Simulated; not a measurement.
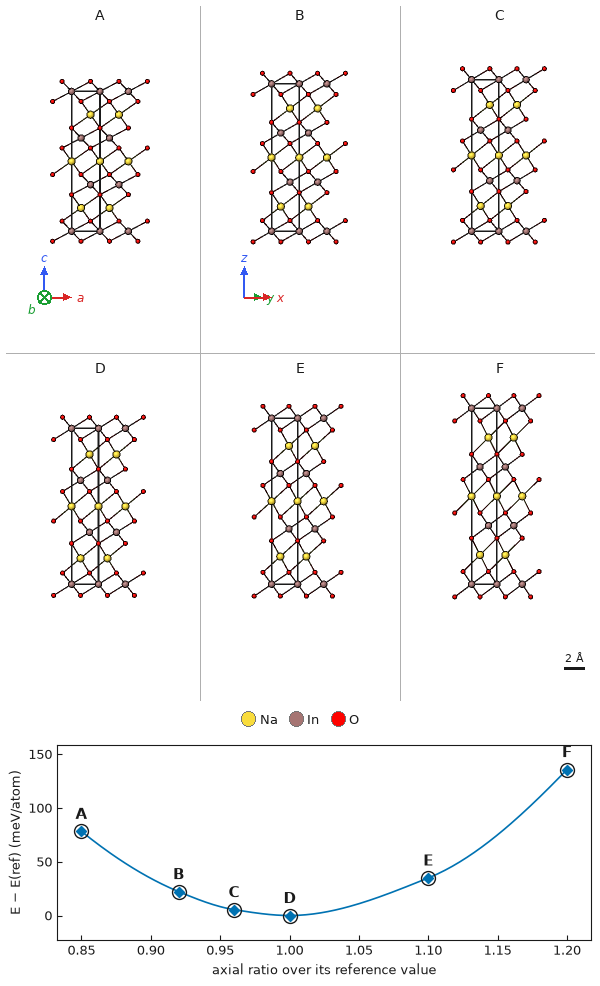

A scan of a crystal of NaInO2 (R-3m): the ratio of the cell's length along z to its lengths across, counted as 1 for the reference, is changed at fixed volume (a c/a path), with the atoms kept at their fractional coordinates. x, y and z are the Cartesian axes of the input. The lettered frames are marked on the plot. A ball-and-stick model of the conventional cell (3 times the calculation's cell), repeated 2 × 2 × 1 with one cell outlined, seen along the b axis. Lengths and directions refer to the drawn axes.

The calculation used DFT PBE, scalar-relativistic, plane waves, PAW. Settings: plane-wave cutoff 420 eV; k-point mesh 12 × 12 × 12; occupations gaussian; smearing width 0.05 eV; no spin polarisation. Energies (free energies at the smearing named) are counted from the cell as listed in its source, which wasn't relaxed.

Q: Read off the main features of the energy profile.

A: The lowest computed point lies at the relative ratio 1.00 (0.0 meV/atom). The unrelaxed reference is under a pressure of 4.9 GPa. The distortion keeps the space group R-3m. At the relative ratio 1.20 the cell of the drawing goes a 3.246 → 3.054 Å, b 3.246 → 3.054 Å, c 16.278 → 18.382 Å.

Timing: 6 of the runs behind this (PBE single point; inputs of 4 atoms) took 14 to 16 s of wall time each (median 15 s), on one thread (processor not recorded). The program was a development build.
